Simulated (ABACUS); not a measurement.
Run report: FeO, band-structure run (part 2 of 2)

FeO (Fm-3m, 2 atoms in the cell); Kohn-Sham DFT of a periodic cell, r2SCAN, SG15 ONCV 1.2 PBE, spin-polarised (ABACUS 3.10.1); cutoff 1414.99 eV, 7×7×7 k-mesh, fermi-dirac of 0.05 eV, collinear spins. The structure derives from an entry of the Crystallography Open Database.

Geometry of the input (Å; fractional positions):
```
0.0000  2.1554  2.1554
2.1554  0.0000  2.1554
2.1554  2.1554  0.0000
Fe 0.0000  0.0000  0.0000
O  0.5000  0.5000  0.5000
```

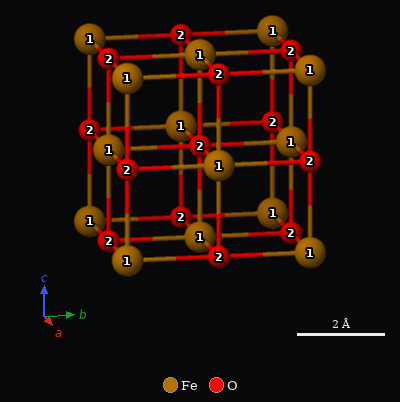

*The structure as given in the input (ball-and-stick view of the cell 4 times as large as that of the calculation, set on its symmetry axes, seen slightly off an axis; atoms are numbered from 1 in the order of the input). An atom can appear more than once, as a periodic image.*

The program's output, continued
```
 Density error is 0.0205276607891
                          Error Threshold = 0.00132641622305
----------------------------------------------------------
     Energy           Rydberg                 eV
----------------------------------------------------------
 E_KohnSham     -268.6514244321      -3655.1901480932
 E_Harris       -267.7114966083      -3642.4017739803
 E_Fermi        1.1550431849         15.7151687505
----------------------------------------------------------

 PW ALGORITHM --------------- ION=   1  ELEC=   3--------------------------------
          total magnetism (Bohr mag/cell) = 4.00582685652
       absolute magnetism (Bohr mag/cell) = 4.05704449698
                        nelec for spin up = 13.0029134283
                      nelec for spin down = 8.99708657174

 Density error is 0.00719413063529
                          Error Threshold = 9.33075490412e-05
----------------------------------------------------------
     Energy           Rydberg                 eV
----------------------------------------------------------
 E_KohnSham     -268.6819266405      -3655.6051519286
 E_Harris       -267.8975607589      -3644.9333066220
 E_Fermi        1.1177297852         15.2074939030
----------------------------------------------------------

 PW ALGORITHM --------------- ION=   1  ELEC=   4--------------------------------
          total magnetism (Bohr mag/cell) = 4.00583070478
       absolute magnetism (Bohr mag/cell) = 4.06673513836
                        nelec for spin up = 13.0029153524
                      nelec for spin down = 8.99708464761

 Density error is 0.00280216619232
                          Error Threshold = 3.27005937968e-05
----------------------------------------------------------
     Energy           Rydberg                 eV
----------------------------------------------------------
 E_KohnSham     -268.7071831554      -3655.9487844437
 E_Harris       -268.4048720765      -3651.8356312008
 E_Fermi        1.1375916872         15.4777289435
----------------------------------------------------------

 PW ALGORITHM --------------- ION=   1  ELEC=   5--------------------------------
          total magnetism (Bohr mag/cell) = 4.00582497038
       absolute magnetism (Bohr mag/cell) = 4.06799101213
                        nelec for spin up = 13.0029124852
                      nelec for spin down = 8.99708751481

 Density error is 0.000147297121511
                          Error Threshold = 1.2737119056e-05
----------------------------------------------------------
     Energy           Rydberg                 eV
----------------------------------------------------------
 E_KohnSham     -268.7080644477      -3655.9607750403
 E_Harris       -268.7750636461      -3656.8723458999
 E_Fermi        1.1414363805         15.5300386795
----------------------------------------------------------

 PW ALGORITHM --------------- ION=   1  ELEC=   6--------------------------------
          total magnetism (Bohr mag/cell) = 4.00582651367
       absolute magnetism (Bohr mag/cell) = 4.06385579189
                        nelec for spin up = 13.0029132568
                      nelec for spin down = 8.99708674316

 Density error is 3.34949309716e-05
                          Error Threshold = 6.69532370503e-07
----------------------------------------------------------
     Energy           Rydberg                 eV
----------------------------------------------------------
 E_KohnSham     -268.7081009177      -3655.9612712398
 E_Harris       -268.6975372631      -3655.8175453460
 E_Fermi        1.1414922021         15.5307981706
----------------------------------------------------------

 PW ALGORITHM --------------- ION=   1  ELEC=   7--------------------------------
          total magnetism (Bohr mag/cell) = 4.00582542316
       absolute magnetism (Bohr mag/cell) = 4.0641310775
                        nelec for spin up = 13.0029127116
                      nelec for spin down = 8.99708728842

 Density error is 4.41896489095e-06
                          Error Threshold = 1.52249686234e-07
----------------------------------------------------------
     Energy           Rydberg                 eV
----------------------------------------------------------
 E_KohnSham     -268.7081089706      -3655.9613808046
 E_Harris       -268.7073268493      -3655.9507394995
 E_Fermi        1.1414912452         15.5307851519
----------------------------------------------------------

 PW ALGORITHM --------------- ION=   1  ELEC=   8--------------------------------
          total magnetism (Bohr mag/cell) = 4.00582594614
       absolute magnetism (Bohr mag/cell) = 4.06398252006
                        nelec for spin up = 13.0029129731
                      nelec for spin down = 8.99708702693

 Density error is 4.2534589119e-07
                          Error Threshold = 2.00862040498e-08
----------------------------------------------------------
     Energy           Rydberg                 eV
----------------------------------------------------------
 E_KohnSham     -268.7081264508      -3655.9616186359
 E_Harris       -268.7102263483      -3655.9901892069
 E_Fermi        1.1417571465         15.5344029241
----------------------------------------------------------

 PW ALGORITHM --------------- ION=   1  ELEC=   9--------------------------------
          total magnetism (Bohr mag/cell) = 4.0058258076
       absolute magnetism (Bohr mag/cell) = 4.06364125854
                        nelec for spin up = 13.0029129038
                      nelec for spin down = 8.9970870962

 Density error is 7.06153760396e-08
                          Error Threshold = 1.9333904145e-09
----------------------------------------------------------
     Energy           Rydberg                 eV
----------------------------------------------------------
 E_KohnSham     -268.7081277223      -3655.9616359354
 E_Harris       -268.7082750253      -3655.9636400949
 E_Fermi        1.1416910148         15.5335031568
----------------------------------------------------------

 PW ALGORITHM --------------- ION=   1  ELEC=  10--------------------------------
          total magnetism (Bohr mag/cell) = 4.00582586221
       absolute magnetism (Bohr mag/cell) = 4.06361215135
                        nelec for spin up = 13.0029129311
                      nelec for spin down = 8.9970870689

 Density error is 1.3324777457e-08
                          Error Threshold = 3.20978981998e-10
----------------------------------------------------------
     Energy           Rydberg                 eV
----------------------------------------------------------
 E_KohnSham     -268.7081277812      -3655.9616367364
 E_Harris       -268.7080658803      -3655.9607945321
 E_Fermi        1.1417070261         15.5337210019
----------------------------------------------------------

 PW ALGORITHM --------------- ION=   1  ELEC=  11--------------------------------
          total magnetism (Bohr mag/cell) = 4.00582585106
       absolute magnetism (Bohr mag/cell) = 4.06360560201
                        nelec for spin up = 13.0029129255
                      nelec for spin down = 8.99708707447

 Density error is 7.83444890632e-10
                          Error Threshold = 6.05671702593e-11
----------------------------------------------------------
     Energy           Rydberg                 eV
----------------------------------------------------------
 E_KohnSham     -268.7081278102      -3655.9616371315
 E_KS(sigma->0) -268.7078216743      -3655.9574719382
 E_Harris       -268.7079827447      -3655.9596634136
 E_band         -21.4089645438       -291.2839060762
 E_one_elec     -115.5509442195      -1572.1512506658
 E_Hartree      69.2843689019        942.6621994000
 E_xc           -32.4133843200       -441.0067182153
 E_Ewald        -190.0275559007      -2585.4575372637
 E_entropy(-TS) -0.0006122719        -0.0083303867
 E_descf        0.0000000000         0.0000000000
 E_exx          0.0000000000         0.0000000000
 E_Fermi        1.1417036539         15.5336751201
----------------------------------------------------------

 charge density convergence is achieved
 final etot is -3655.9616371 eV
 EFERMI = 15.53367512 eV

 STATE ENERGY(eV) AND OCCUPATIONS    NSPIN == 2
SPIN UP :
 1/5 kpoint (Cartesian) = 0.0000 0.0000 0.0000 (2421 pws)
       1       -78.4674     0.00291545
       2       -44.1393     0.00291545
       3       -44.1393     0.00291545
       4       -44.1393     0.00291545
       5       -7.20800     0.00291545
       6        10.0278     0.00291545
       7        10.0278     0.00291545
       8        10.0278     0.00291545
       9        10.0961     0.00291545
      10        10.0961     0.00291545
      11        10.7485     0.00291545
      12        10.7485     0.00291545
      13        10.7485     0.00291545
      14        15.1812     0.00291293
      15        30.8743        0.00000
      16        32.4078        0.00000
      17        32.4078        0.00000
      18        32.4078        0.00000
      19        36.4248        0.00000
      20        36.4248        0.00000
      21        36.4248        0.00000
      22        39.4010        0.00000
      23        39.4010        0.00000

 2/5 kpoint (Cartesian) = 0.033139 0.033139 0.033139 (2430 pws)
       1       -78.4664      0.0233236
       2       -44.1484      0.0233236
       3       -44.1405      0.0233236
       4       -44.1405      0.0233236
       5       -7.02644      0.0233236
       6        8.96120      0.0233236
       7        9.07872      0.0233236
       8        9.07872      0.0233236
       9        10.1644      0.0233236
      10        10.1644      0.0233236
      11        10.7541      0.0233236
      12        11.8421      0.0233236
      13        11.8421      0.0233236
      14        16.4219    4.49767e-10
      15        28.2112        0.00000
      16        31.7405        0.00000
      17        31.7405        0.00000
      18        33.5592        0.00000
      19        35.3188        0.00000
      20        35.3188        0.00000
      21        38.5456        0.00000
      22        42.1128        0.00000
      23        42.1128        0.00000

 3/5 kpoint (Cartesian) = 0.066279 0.066279 0.066279 (2442 pws)
       1       -78.4642      0.0233236
       2       -44.1687      0.0233236
       3       -44.1431      0.0233236
       4       -44.1431      0.0233236
       5       -6.58813      0.0233236
       6        7.13220      0.0233236
       7        8.10435      0.0233236
       8        8.10435      0.0233236
       9        10.4644      0.0233236
      10        10.4644      0.0233236
      11        11.0579      0.0233236
      12        13.0192      0.0233236
      13        13.0192      0.0233236
      14        18.3491    8.18440e-27
      15        25.3389    1.58588e-87
      16        29.7288        0.00000
      17        29.7288        0.00000
      18        34.1966        0.00000
      19        36.1927        0.00000
      20        36.1927        0.00000
      21        41.5756        0.00000
      22        44.3760        0.00000
      23        44.3760        0.00000

 4/5 kpoint (Cartesian) = 0.099418 0.099418 0.099418 (2428 pws)
       1       -78.4624      0.0233236
       2       -44.1850      0.0233236
       3       -44.1453      0.0233236
       4       -44.1453      0.0233236
       5       -6.19872      0.0233236
       6        5.93425      0.0233236
       7        7.57537      0.0233236
       8        7.57537      0.0233236
       9        10.7167      0.0233236
      10        10.7167      0.0233236
      11        11.4117      0.0233236
      12        13.7301      0.0233236
      13        13.7301      0.0233236
      14        19.2870    5.84139e-35
      15        24.0192    4.60762e-76
      16        28.2849        0.00000
      17        28.2849        0.00000
      18        34.8954        0.00000
      19        38.3030        0.00000
      20        38.3030        0.00000
      21        39.7467        0.00000
      22        42.6269        0.00000
      23        42.6269        0.00000

 5/5 kpoint (Cartesian) = 0.0000 0.0000 0.066279 (2421 pws)
       1       -78.4661      0.0174927
       2       -44.1477      0.0174927
       3       -44.1427      0.0174927
       4       -44.1427      0.0174927
       5       -6.97648      0.0174927
       6        8.18313      0.0174927
       7        9.59210      0.0174927
       8        9.59210      0.0174927
       9        9.87414      0.0174927
      10        10.1608      0.0174927
      11        11.2237      0.0174927
      12        11.2237      0.0174927
      13        11.6714      0.0174927
      14        16.9376    1.11750e-14
      15        28.5133        0.00000
      16        31.0713        0.00000
      17        31.0713        0.00000
      18        31.3764        0.00000
      19        36.2371        0.00000
      20        39.1527        0.00000
      21        39.1527        0.00000
      22        39.8061        0.00000
      23        43.1283        0.00000

SPIN DOWN :
 1/5 kpoint (Cartesian) = 0.0000 0.0000 0.0000 (2421 pws)
       1       -74.6867     0.00291545
       2       -38.6445     0.00291545
       3       -38.6445     0.00291545
       4       -38.6445     0.00291545
       5       -6.70297     0.00291545
       6        11.4074     0.00291545
       7        11.4074     0.00291545
       8        11.4074     0.00291545
       9        14.7782     0.00291545
      10        14.7782     0.00291545
      11        14.7782     0.00291545
      12        16.0619    7.53115e-08
      13        16.1705    8.57118e-09
      14        16.1705    8.57118e-09
      15        31.0499        0.00000
      16        33.7119        0.00000
      17        33.7119        0.00000
      18        33.7119        0.00000
      19        38.3360        0.00000
      20        38.3360        0.00000
      21        38.3360        0.00000
      22        40.8658        0.00000
      23        40.8658        0.00000

[... levels at 4 further k points ...]

------------------------------------------------------------------------------------------
 TOTAL-FORCE (eV/Angstrom)
------------------------------------------------------------------------------------------
                       Fe1         0.0000000000         0.0000000000         0.0000000000
                        O1         0.0000000000         0.0000000000         0.0000000000
------------------------------------------------------------------------------------------

----------------------------------------------------------------
 TOTAL-STRESS (KBAR)
----------------------------------------------------------------
       -72.2267891370        -0.0000000000        -0.0000000000
        -0.0000000000       -72.2267891370         0.0000000000
        -0.0000000000         0.0000000000       -72.2267891370
----------------------------------------------------------------
 TOTAL-PRESSURE: -72.226789 KBAR

 --------------------------------------------
 !FINAL_ETOT_IS -3655.9616371315200922 eV
 --------------------------------------------
```

Key numbers

```json
{"quantity": "outcome", "value": "converged"}
{"quantity": "space group (tolerance 0.01 Å)", "value": "Fm-3m (225)"}
{"quantity": "electrons treated", "value": "22"}
{"quantity": "free energy", "value": "−3655.9616 eV"}
{"quantity": "Fermi energy", "value": "15.534 eV"}
{"quantity": "gap on the k-point mesh", "value": "none (metallic)"}
{"quantity": "net moment of the cell", "value": "4.01 μB"}
{"quantity": "integrated absolute moment", "value": "4.06 μB"}
{"quantity": "pressure", "value": "−7.22 GPa"}
{"quantity": "largest force (length of the vector)", "value": "under 0.001 eV/Å"}
{"quantity": "hardware", "value": "4 threads of AMD EPYC (Zen 5), 32 GiB of memory available, shared host"}
{"quantity": "wall time", "value": "25 s (CPU time 99 s)"}
{"quantity": "peak memory", "value": "0.44 GiB"}
```

Remarks

The cell is under a tension of 7.2 GPa at this level, so it is not at its volume of zero pressure.
